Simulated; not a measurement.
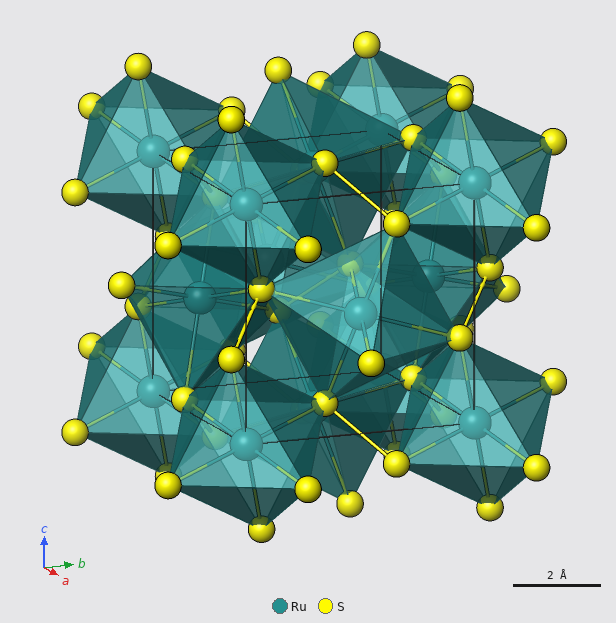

View slightly off an axis, drawn as a polyhedral model. The edges of the conventional unit cell are marked. Some atoms of the next cells are drawn as well. Cell: a = 5.69 Å, b = 5.69 Å, c = 5.69 Å, α = 90.00°, β = 90.00°, γ = 90.00°.

The model is a structure as deposited in the Crystallography Open Database, scaled to 104.4 % of the listed volume; its atoms and cell weren't optimised. It was the input of a calculation with the program.

Q: Notes on the structure:

A: Formula: RuS$_{2}$. Its lattice is primitive cubic, its space group Pa-3 (No. 205). Structure type: pyrite. The cell holds 12 atoms (4 Ru, 8 S), Z = 4. The polyhedra are RuS6 octahedra; they share corners. Ru bonds to six S in an octahedral arrangement at about 2.4 Å. About every S there are three Ru and one S in a distorted tetrahedral arrangement (about 2.4 Å to Ru, 2.2 Å to S).

The calculation: DFT, PAW plane waves, r2SCAN, with a plane-wave cutoff of 500 eV, 5×5×5 k-mesh, Fermi-Dirac smearing of 0.016 eV, no spin polarisation.

Q: Does it come out as a metal, or with a gap?

A: A semiconductor at this level, with a gap of 0.95 eV on the k-mesh.

Q: State the Bader charges by element.

A: Ru +0.68 e; S -0.34 e.

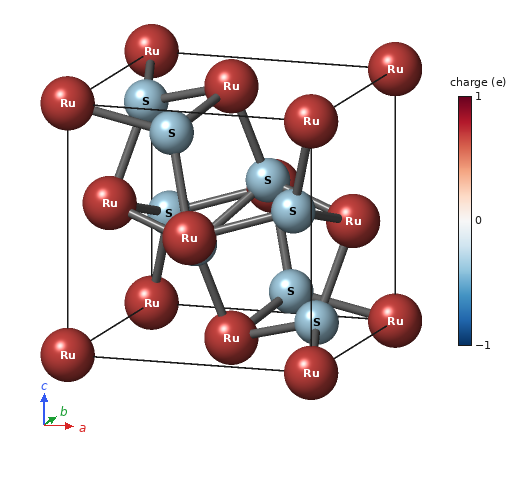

The atoms coloured by those charges. The run's cell of 12 atoms is drawn.

Q: Is the structure relaxed at this level of theory?

A: No. The largest force is 0.05 eV/Å, on S. The pressure is -5.4 GPa, so the cell would contract.

Cost: the run behind this (12 atoms in its input) took 2.3 min on one thread (processor not recorded). The command was `dft run input.yaml --threads 1 --pin off --max-ram 2560MiB --backend cpu --events-out ev --progress --plain --runs-dir out`. The program was a development build.
